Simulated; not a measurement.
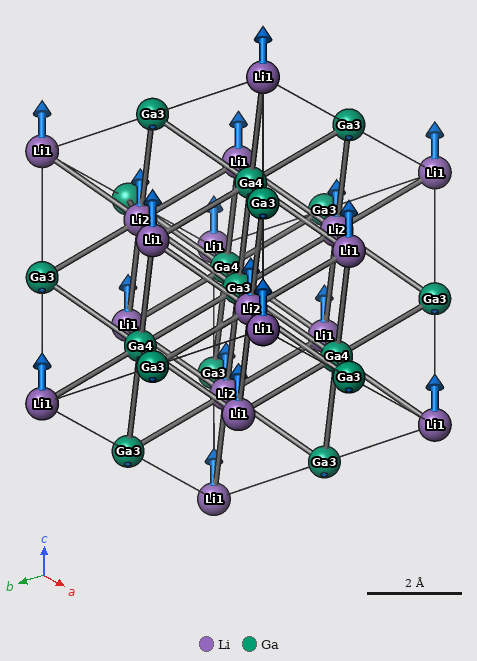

One vibrational mode of a crystal of LiGa at 0.98 times its rest volume at the zone centre. Displacements are drawn as blue arrows; their common scale and sign are arbitrary. A ball-and-stick model of the conventional cell (4 times the calculation's cell), seen from a free direction. Lengths and directions refer to the drawn axes.

Theory: DFT LDA, scalar-relativistic, plane waves, PAW. Settings: plane-wave cutoff 420 eV; k-point mesh 12 × 12 × 12; occupations fermi dirac; smearing width 0.15 eV; no spin polarisation.

The frequencies depend somewhat on the k-mesh and the smearing.

> Describe the mode and give its frequency.

This is the T₁u mode (triply degenerate; one member of the set is drawn) at 268 cm⁻¹, optical level 2 of 3, counted from below, infrared-active by symmetry. The Li sublattice moves against the Ga sublattice, along c; the kinetic energy is shared as Li 91 %, Ga 9 %. In this calculation the crystal has no gap, so free carriers would screen its infrared response.

Timing: the LDA phonon run behind this took 56 s (wall time) on one thread of Arm Neoverse V2, with a peak memory of 0.88 GiB. Command: `dft run input.yaml --threads 1 --pin off --max-ram 3072MiB --backend cpu --events-out ev --progress --plain --runs-dir out`. The host was shared, so the time is rough. The program was a development build.
